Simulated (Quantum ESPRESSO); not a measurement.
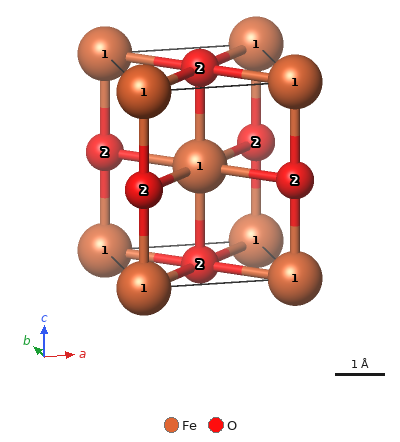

*The starting structure (ball-and-stick view of the cell 2 times as large as that of the calculation, set on its symmetry axes, seen slightly off an axis; atoms are numbered from 1 in the order of the input). An atom can appear more than once, as a periodic image.*

Near neighbours in the periodic cell (some may lie outside the picture): Fe has 6 O at 2.08 to 2.27 Å; O has 6 Fe at 2.08 to 2.27 Å.

# FeO: geometry relaxation (part 1 of 2)

The run: geometry relaxation of FeO (I4/mmm, 2 atoms in the cell). Method and program: Kohn-Sham DFT of a periodic cell, PBEsol, GBRV 1.5 PBEsol, spin-polarised (Quantum ESPRESSO 7.5).

The structure derives from a Materials Project entry.

**Input**
```
&CONTROL
  calculation = 'relax'
  prefix = 'pwscf'
  outdir = './tmp'
  pseudo_dir = './pseudo'
  tprnfor = .true.
  tstress = .true.
  disk_io = 'low'
  nstep = 40
  forc_conv_thr = 0.0004
  etot_conv_thr = 1d-05
/
&SYSTEM
  ibrav = 0
  celldm(1) = 8
  nat = 2
  ntyp = 2
  ecutwfc = 56
  ecutrho = 448
  nbnd = 21
  occupations = 'smearing'
  smearing = 'fd'
  degauss = 0.00367493
  nspin = 2
  starting_magnetization(1) = 0.1875
  starting_magnetization(2) = 0
/
&ELECTRONS
  conv_thr = 4d-10
  electron_maxstep = 120
  mixing_beta = 0.3
/
&IONS
  ion_dynamics = 'bfgs'
/
ATOMIC_SPECIES
Fe    55.8450 fe_pbesol_v1.5.uspp.F.UPF
O     15.9990 o_pbesol_v1.2.uspp.F.UPF
CELL_PARAMETERS alat
 -0.3784420842373   0.3784420842373   0.4921300953335
  0.3784420842373  -0.3784420842373   0.4921300953335
  0.3784420842373   0.3784420842373  -0.4921300953335
ATOMIC_POSITIONS crystal
Fe     0.0000000000    0.0000000000    0.0000000000
O      0.5000000000    0.5000000000    0.0000000000
K_POINTS automatic
5 5 5 0 0 0
```

Command:
```bash
OMP_NUM_THREADS=1 mpirun -n 2 pw.x -nk 2 -in pw.in > pw.out
```

**What the program printed**
```
This program is part of the open-source Quantum ESPRESSO suite
     for quantum simulation of materials; please cite
         "P. Giannozzi et al., J. Phys.:Condens. Matter 21 395502 (2009);
         "P. Giannozzi et al., J. Phys.:Condens. Matter 29 465901 (2017);
         "P. Giannozzi et al., J. Chem. Phys. 152 154105 (2020);
          URL
     in publications or presentations arising from this work. More details at

     Message from routine setup:
     using ibrav=0 with symmetry is DISCOURAGED, use correct ibrav instead

     K-points division:     npool     =       2
     Subspace diagonalization in iterative solution of the eigenvalue problem:
     a serial algorithm will be used

     G-vector sticks info
     --------------------
     sticks:   dense  smooth     PW     G-vecs:    dense   smooth      PW
     Sum        1207     591    185                23179     8199    1399

     Using Slab Decomposition

     bravais-lattice index     =            0
     lattice parameter (alat)  =       8.0000  a.u.
     unit-cell volume          =     144.3473 (a.u.)^3
     number of atoms/cell      =            2
     number of atomic types    =            2
     number of electrons       =        22.00
     number of Kohn-Sham states=           21
     kinetic-energy cutoff     =      56.0000  Ry
     charge density cutoff     =     448.0000  Ry
     scf convergence threshold =      4.0E-10
     mixing beta               =       0.3000
     number of iterations used =            8  plain     mixing
     energy convergence thresh.=      1.0E-05
     force convergence thresh. =      4.0E-04
     Exchange-correlation= SLA  PW   PSX  PSC
                           (   1   4  10   8   0   0   0)
     nstep                     =           40

     celldm(1)=   8.000000  celldm(2)=   0.000000  celldm(3)=   0.000000
     celldm(4)=   0.000000  celldm(5)=   0.000000  celldm(6)=   0.000000

     crystal axes: (cart. coord. in units of alat)
               a(1) = (  -0.378442   0.378442   0.492130 )
               a(2) = (   0.378442  -0.378442   0.492130 )
               a(3) = (   0.378442   0.378442  -0.492130 )

     reciprocal axes: (cart. coord. in units 2 pi/alat)
               b(1) = (  0.000000  1.321206  1.015992 )
               b(2) = (  1.321206  0.000000  1.015992 )
               b(3) = (  1.321206  1.321206  0.000000 )

     PseudoPot. # 1 for Fe read from file:
     fe_pbesol_v1.5.uspp.F.UPF
     Pseudo is Ultrasoft + core correction, Zval = 16.0
     Generated by new atomic code, or converted to UPF format
     Using radial grid of  861 points,  6 beta functions with:
                l(1) =   0
                l(2) =   0
                l(3) =   1
                l(4) =   1
                l(5) =   2
                l(6) =   2
     Q(r) pseudized with  8 coefficients,  rinner =    1.000   1.000   1.000
                                                       1.000   1.000

     PseudoPot. # 2 for O  read from file:
     o_pbesol_v1.2.uspp.F.UPF
     Pseudo is Ultrasoft + core correction, Zval =  6.0
     Generated by new atomic code, or converted to UPF format
     Using radial grid of  737 points,  5 beta functions with:
                l(1) =   0
                l(2) =   0
                l(3) =   1
                l(4) =   1
                l(5) =   2
     Q(r) pseudized with  8 coefficients,  rinner =    0.900   0.900   0.900
                                                       0.900   0.900

     atomic species   valence    mass     pseudopotential
     Fe               16.00    55.84500     Fe( 1.00)
     O                 6.00    15.99900     O ( 1.00)

     Starting magnetic structure
     atomic species   magnetization
     Fe              0.188
     O               0.000

     16 Sym. Ops., with inversion, found

   Cartesian axes

     site n.     atom                  positions (alat units)
         1        Fe     tau(   1) = (   0.0000000   0.0000000   0.0000000  )
         2        O      tau(   2) = (   0.0000000   0.0000000   0.4921301  )

     number of k points=    18  Fermi-Dirac smearing, width (Ry)=  0.0037
                       cart. coord. in units 2pi/alat
        k(    1) = (   0.0000000   0.0000000   0.0000000), wk =   0.0080000
        k(    2) = (   0.2642412   0.2642412   0.0000000), wk =   0.0320000
        k(    3) = (   0.5284825   0.5284825   0.0000000), wk =   0.0320000
        k(    4) = (   0.2642412   0.0000000   0.2031983), wk =   0.0640000
        k(    5) = (   0.5284825   0.2642412   0.2031983), wk =   0.1280000
        k(    6) = (   0.7927237   0.5284825   0.2031983), wk =   0.0640000
        k(    7) = (   0.5284825   0.0000000   0.4063966), wk =   0.0640000
        k(    8) = (   0.7927237   0.2642412   0.4063966), wk =   0.1280000
        k(    9) = (   0.2642412  -0.2642412   0.4063966), wk =   0.0640000
        k(   10) = (   0.5284825   0.5284825   0.4063966), wk =   0.0640000
        k(   11) = (   0.0000000   0.0000000   0.4063966), wk =   0.0160000
        k(   12) = (   0.0000000  -0.2642412   0.6095949), wk =   0.0640000
        k(   13) = (  -0.0000000   0.7927237  -0.2031983), wk =   0.0640000
        k(   14) = (  -1.0569649  -0.2642412  -0.2031983), wk =   0.0640000
        k(   15) = (   0.0000000   0.5284825   0.0000000), wk =   0.0320000
        k(   16) = (   0.2642412   0.7927237   0.0000000), wk =   0.0640000
        k(   17) = (   0.0000000   0.0000000   0.8127932), wk =   0.0160000
        k(   18) = (  -0.0000000   1.0569649   0.0000000), wk =   0.0320000

     Dense  grid:    23179 G-vectors     FFT dimensions: (  40,  40,  40)

     Smooth grid:     8199 G-vectors     FFT dimensions: (  27,  27,  27)

     Check: negative core charge=   -0.000029
     Generating pointlists ...
     new r_m :   0.2030 (alat units)  1.6240 (a.u.) for type    1
     new r_m :   0.2030 (alat units)  1.6240 (a.u.) for type    2

     Initial potential from superposition of free atoms

     starting charge      21.0000, renormalised to      22.0000
     Starting wfcs are   17 randomized atomic wfcs +    4 random wfcs

     Self-consistent Calculation

     iteration #  1     ecut=    56.00 Ry     beta= 0.30
     Davidson diagonalization with overlap
     ethr =  1.00E-02,  avg # of iterations =  5.3

     total energy              =    -282.20273069 Ry
     estimated scf accuracy    <       0.72305462 Ry

     total magnetization       =     3.94 Bohr mag/cell
     absolute magnetization    =     3.94 Bohr mag/cell

     iteration #  2     ecut=    56.00 Ry     beta= 0.30
     Davidson diagonalization with overlap
     ethr =  3.29E-03,  avg # of iterations =  1.9

     total energy              =    -282.34239753 Ry
     estimated scf accuracy    <       0.23567347 Ry

     total magnetization       =     3.38 Bohr mag/cell
     absolute magnetization    =     3.38 Bohr mag/cell

     iteration #  3     ecut=    56.00 Ry     beta= 0.30
     Davidson diagonalization with overlap
     ethr =  1.07E-03,  avg # of iterations =  1.1

     total energy              =    -282.39117401 Ry
     estimated scf accuracy    <       0.03570062 Ry

     total magnetization       =     4.00 Bohr mag/cell
     absolute magnetization    =     4.00 Bohr mag/cell

     iteration #  4     ecut=    56.00 Ry     beta= 0.30
     Davidson diagonalization with overlap
     ethr =  1.62E-04,  avg # of iterations =  1.3

     total energy              =    -282.39828811 Ry
     estimated scf accuracy    <       0.01444827 Ry

     total magnetization       =     4.01 Bohr mag/cell
     absolute magnetization    =     4.01 Bohr mag/cell

     iteration #  5     ecut=    56.00 Ry     beta= 0.30
     Davidson diagonalization with overlap
     ethr =  6.57E-05,  avg # of iterations =  1.7

     total energy              =    -282.39973342 Ry
     estimated scf accuracy    <       0.00186829 Ry

     total magnetization       =     4.02 Bohr mag/cell
     absolute magnetization    =     4.02 Bohr mag/cell

     iteration #  6     ecut=    56.00 Ry     beta= 0.30
     Davidson diagonalization with overlap
     ethr =  8.49E-06,  avg # of iterations =  2.1

     total energy              =    -282.40011418 Ry
     estimated scf accuracy    <       0.00006489 Ry

     total magnetization       =     4.02 Bohr mag/cell
     absolute magnetization    =     4.02 Bohr mag/cell

     iteration #  7     ecut=    56.00 Ry     beta= 0.30
     Davidson diagonalization with overlap
     ethr =  2.95E-07,  avg # of iterations =  1.9

     total energy              =    -282.40013513 Ry
     estimated scf accuracy    <       0.00001037 Ry

     total magnetization       =     4.02 Bohr mag/cell
     absolute magnetization    =     4.03 Bohr mag/cell

     iteration #  8     ecut=    56.00 Ry     beta= 0.30
     Davidson diagonalization with overlap
     ethr =  4.71E-08,  avg # of iterations =  1.5

     total energy              =    -282.40013915 Ry
     estimated scf accuracy    <       0.00000097 Ry

     total magnetization       =     4.02 Bohr mag/cell
     absolute magnetization    =     4.03 Bohr mag/cell

     iteration #  9     ecut=    56.00 Ry     beta= 0.30
     Davidson diagonalization with overlap
     ethr =  4.43E-09,  avg # of iterations =  2.0

     total energy              =    -282.40014002 Ry
     estimated scf accuracy    <       0.00000059 Ry

     total magnetization       =     4.02 Bohr mag/cell
     absolute magnetization    =     4.03 Bohr mag/cell

     iteration # 10     ecut=    56.00 Ry     beta= 0.30
     Davidson diagonalization with overlap
     ethr =  2.68E-09,  avg # of iterations =  1.1

     total energy              =    -282.40014014 Ry
     estimated scf accuracy    <       0.00000008 Ry

     total magnetization       =     4.02 Bohr mag/cell
     absolute magnetization    =     4.03 Bohr mag/cell

     iteration # 11     ecut=    56.00 Ry     beta= 0.30
     Davidson diagonalization with overlap
     ethr =  3.55E-10,  avg # of iterations =  1.5

     total energy              =    -282.40014018 Ry
     estimated scf accuracy    <          8.7E-10 Ry

     total magnetization       =     4.02 Bohr mag/cell
     absolute magnetization    =     4.03 Bohr mag/cell

     iteration # 12     ecut=    56.00 Ry     beta= 0.30
     Davidson diagonalization with overlap
     ethr =  3.95E-12,  avg # of iterations =  2.0

     Magnetic moment per site  (integrated on atomic sphere of radius R)
     atom   1 (R=0.203)  charge= 13.3598  magn=  3.4127
     atom   2 (R=0.203)  charge=  5.6074  magn=  0.3170

     End of self-consistent calculation

 ------ SPIN UP ------------

          k = 0.0000 0.0000 0.0000 (  1001 PWs)   bands (ev):

   -76.6661 -42.8243 -42.8093 -42.8093  -7.1817   9.1042   9.1042   9.1842
     9.2982   9.4057   9.4155   9.4155   9.4271  12.7920  27.9408  29.3474
    29.3474  29.4523  31.3825  31.3825  34.4122

          k = 0.2642 0.2642 0.0000 (  1008 PWs)   bands (ev):

   -76.6645 -42.8302 -42.8219 -42.8124  -6.8105   6.6113   8.3156   8.6247
     8.8486   9.4894  10.0467  10.2350  10.7268  15.3617  25.1001  25.2163
    27.0585  28.1081  34.5885  36.1690  36.3653

          k = 0.5285 0.5285 0.0000 (  1014 PWs)   bands (ev):

   -76.6618 -42.8419 -42.8398 -42.8174  -6.2770   5.8446   8.1024   8.4504
     8.5375   9.6688  10.1994  10.2360  10.3976  17.6721  21.0295  23.8301
    26.4333  27.7248  36.8295  39.0581  40.4230

          k = 0.2642 0.0000 0.2032 (  1010 PWs)   bands (ev):

   -76.6647 -42.8335 -42.8149 -42.8122  -6.8458   7.0043   7.6721   7.7750
     9.4175   9.5126   9.7899  10.9903  11.2654  14.7718  23.9710  26.9720
    28.4632  30.0311  31.6615  32.6390  36.3499

          k = 0.5285 0.2642 0.2032 (  1019 PWs)   bands (ev):

   -76.6626 -42.8448 -42.8267 -42.8173  -6.3531   5.7102   7.0309   7.4619
     9.3195   9.9247  10.2547  11.0623  11.5346  17.3731  21.6627  23.2830
    26.6530  29.4490  35.3430  36.5484  37.4904

          k = 0.7927 0.5285 0.2032 (  1027 PWs)   bands (ev):
```

The PBEsol relaxation behind this (2 atoms in its input) took 22 s of wall time on 2 MPI ranks of Intel Xeon at 2.5 GHz (Skylake/Cascade Lake). The host was shared, so the time is rough.
